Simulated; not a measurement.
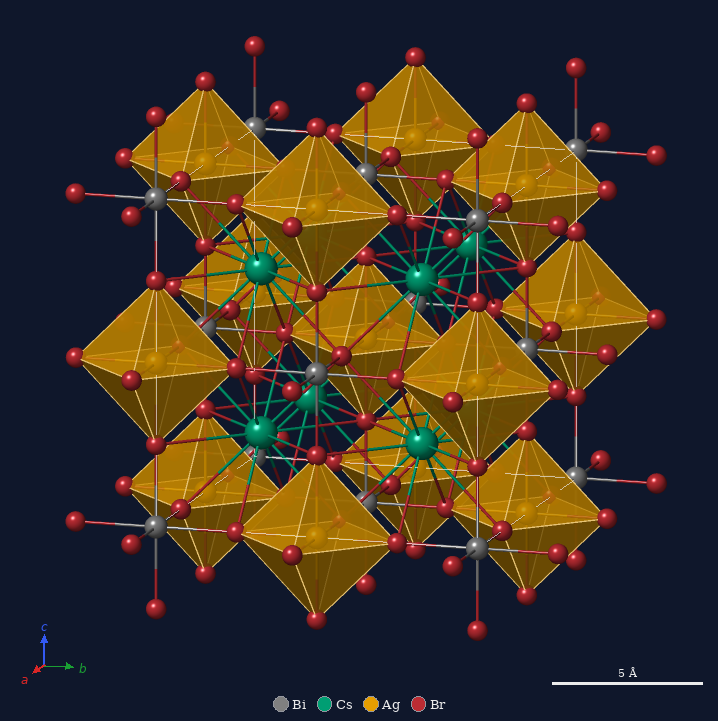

Cs₂AgBiBr₆, double perovskite (elpasolite, K₂NaAlF₆ type), space group Fm-3m (No. 225), a = 11.232 Å, b = 11.232 Å, c = 11.232 Å, α = 90.00°, β = 90.00°, γ = 90.00°. Crystal structure, polyhedral style, seen slightly off an axis. The conventional unit cell is outlined; an atom on or near a face, edge or corner is repeated at each equivalent position. Some neighbours outside the box are added. The cell is a measured structure from the Crystallography Open Database.

One fixed geometry was run with a growing Hubbard U on Ag d. Alike in all runs: unnamed code; functional LDA; potentials built-in PAW; cutoff 420 eV; k mesh 4 × 4 × 4 on the run's cell of 10 atoms; occupations fermi-dirac, width 0.05 eV; no spin polarisation; no spin-orbit coupling.

| U (eV) | gap (eV) | pressure (GPa) |
| --- | --- | --- |
| 0 | 1.10 | -1.5 |
| 1 | 1.19 | -1.4 |
| 2 | 1.27 | -1.4 |
| 3 | ? | ? |
| 4 | 1.39 | -1.3 |
| 5 | 1.44 | -1.3 |
| 6 | 1.48 | -1.3 |
| 8 | 1.55 | -1.2 |

Question: Fill in the row that is left out.

Answer: At U = 3 eV the run gave a gap of 1.33 eV and a pressure of -1.3 GPa. A straight line between the neighbouring rows gives 1.33 eV, which is close.

Total energies at different U can't be compared. Gaps are the least found on the k-mesh, which can miss the band edges.

Caveat: spin-orbit coupling is left out, which shifts the gaps of compounds of heavy elements.

Wall-clock times with 10 atoms in the input: LDA+U band structure (7 runs), 26 to 45 s each; LDA band structure, 43 s. They ran on 4 threads of Arm Neoverse V2. Launch command: `dft run input.yaml --threads 4 --pin off --max-ram 11264MiB --backend cpu --events-out ev --progress --plain --runs-dir out`. Each time covers all that its run computed. The hosts were shared, so the times are rough. The program was a development build.
